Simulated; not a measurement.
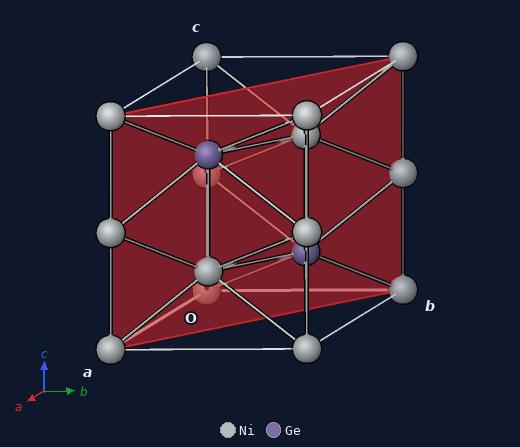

Crystal: Ni2Ge, the end point of a relaxation with DFT PBE, scalar-relativistic, plane waves, PAW; the starting structure was generated, so it need not be a known form of this composition. Every member of one family of equally spaced planes, hx + ky + lz = a whole number, that cuts the unit cell is shaded (one member passes through the origin O, touching the cell only at an edge or corner). The drawing is computed from the coordinates (standard cell, symmetry found to 0.002 Å).

a = 4.027 Å, b = 4.027 Å, c = 5.101 Å, α = 90.00°, β = 90.00°, γ = 120.00°.

Which (hkl) family is drawn?

Answer. (1 1 0), in four indices (1 1 −2 0); the opposite sign names the same planes. The member next to the origin meets the axes a at 1, b at 1, c never.

What is the spacing?

Answer. d = 2.014 Å.

Which atoms of the cell lie in these planes (within 0.03 Å)?

Answer. all 4 Ni, all 2 Ge.

The space group is P6_3/mmc (No. 194). How many reflections hkl are equivalent to this one (itself included), and does it occur?

Answer. 6 reflections are equivalent in the Laue class 6/mmm. The space group allows the reflection.

Run time: the PBE cell relaxation behind this (6 atoms in its input) took 1.9 min on one thread of Arm Neoverse V1, with a peak memory of 0.56 GiB. Launch command: `dft run input.yaml --threads 1 --pin off --max-ram 2560MiB --backend cpu --events-out ev --progress --plain --runs-dir out`. The host was shared, so the time is rough. The program was a development build.
